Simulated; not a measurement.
Read the following structure.

```xyz
4
Lattice="2.8212 0.0000 0.0000 0.0000 2.8212 0.0000 0.0000 0.0000 4.1836" Properties=species:S:1:pos:R:3 pbc="T T T"
Li    0.0000    0.0000    0.0000
F     1.4106    1.4106    0.0000
Li    1.4106    1.4106    2.0918
F     0.0000    0.0000    2.0918
```

Q: Say what kind of structure these coordinates give.

A: This is LiF. The structure has I4/mmm (No. 139) symmetry and a body-centred tetragonal lattice. In the cell are 2 Li, 2 F, which makes 2 formula units. Li is surrounded by six F in an octahedral arrangement at 1.99 to 2.09 Å. The coordination shell of F holds six Li in an octahedral arrangement at 1.99 to 2.09 Å. The bonds build a three-dimensional framework.

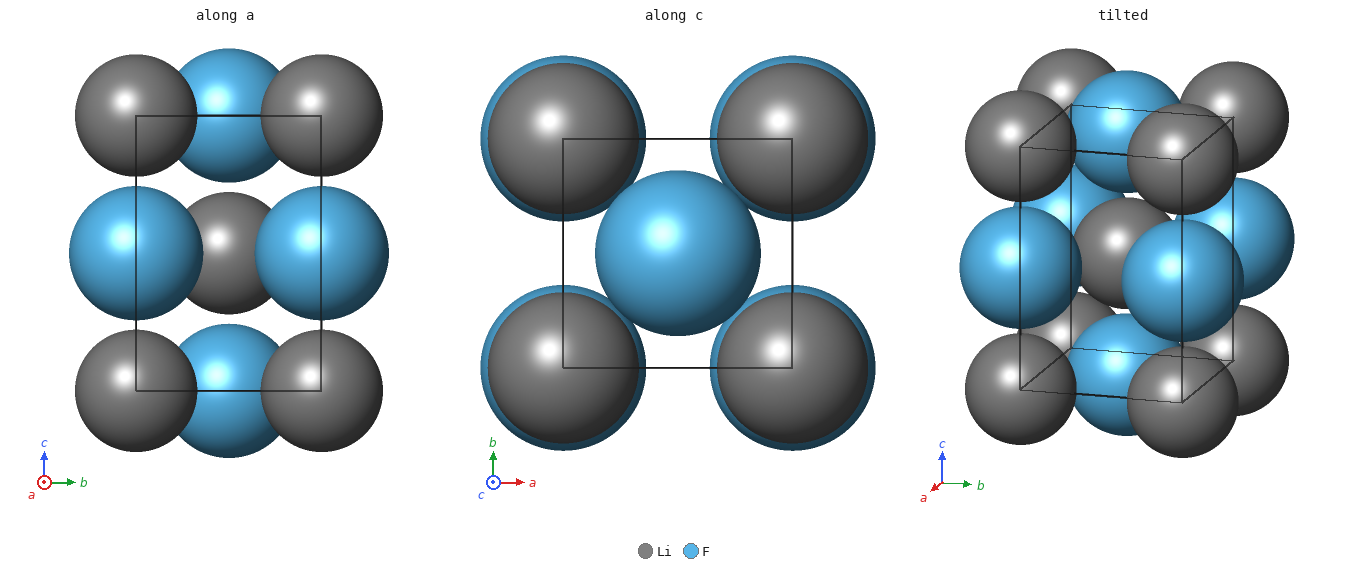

The figure gives a space-filling picture of the atoms, viewed along the a axis, along the c axis and slightly off an axis. The parallelepiped is the conventional unit cell. Colours: lithium grey, fluorine blue.

The cell started as a structure based on an entry of the Crystallography Open Database. The cell was then strained or its atoms displaced on purpose. It went into a calculation with the program.

Timing: the PBE single point behind this (2 atoms in its input) needed 0.35 s (wall time) on 4 threads of Intel Xeon 6975P-C (Granite Rapids), with a peak memory of 0.3 GiB. The command was `dft run input.yaml --threads 4 --pin off --max-ram 5529MiB --backend cpu --events-out ev --progress --plain --runs-dir out`. The host was shared with other jobs. The program was a development build.
